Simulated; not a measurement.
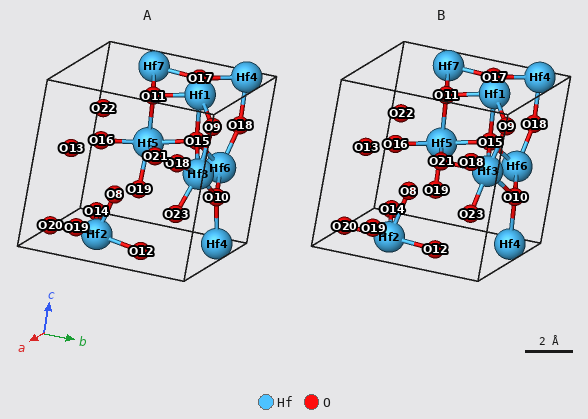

Two geometries of a defect cell of composition Hf$_{7}$O$_{16}$, drawn at one scale. One is the start of a relaxation, the other its converged end. The picture is a ball-and-stick view of the cell of the calculation (origin shifted), seen slightly off an axis.

Computed with DFT PBE, scalar-relativistic, plane waves, PAW. (plane-wave cutoff 420 eV; k-point mesh 2 × 2 × 2; occupations gaussian; smearing width 0.02 eV; mesh shifted by (0.5, 0.5, 0.5); collinear spin; atoms relaxed in a fixed cell; force threshold 0.03 eV/Å; at most 40 steps)

Question: Which of the two is the end point?

Answer: Structure A is the relaxed one. Atoms near the defect were shaken at random by about 0.03 Å in each direction, so part of the fall in energy undoes that. The largest move is that of O21, 0.41 Å along [0 1 1]. Largest moves by element: O 0.41 Å, Hf 0.24 Å. The cell doesn't change. Some distances before and after: Hf3–Hf5 3.438 → 3.618 Å, Hf2–O19 2.150 → 2.326 Å, Hf2–O8 2.232 → 2.056 Å, Hf5–O13 2.249 → 2.074 Å. Bond angles that change, for instance: Hf5–O16–Hf6 143.4° → 156.2°, Hf3–O21–Hf5 106.8° → 118.8°, Hf2–O8–Hf5 100.0° → 109.4°. Over 7 accepted moves (9 points after the start) the energy falls by 1.435 eV per cell of the calculation. The largest force component goes from 1.4 to 0.0098 eV/Å. The line search rejected the trial steps at points 5, 8 of the run, counted from 0. Cost: 4.6 min on 8 threads of Arm Neoverse N1 (shared host), peak memory 1.9 GiB.

Limits of the set-up: the k-point mesh may be coarse for a cell with partly filled bands; the periodic images lie only 6.8 Å apart, so the values are limited by the cell's size.
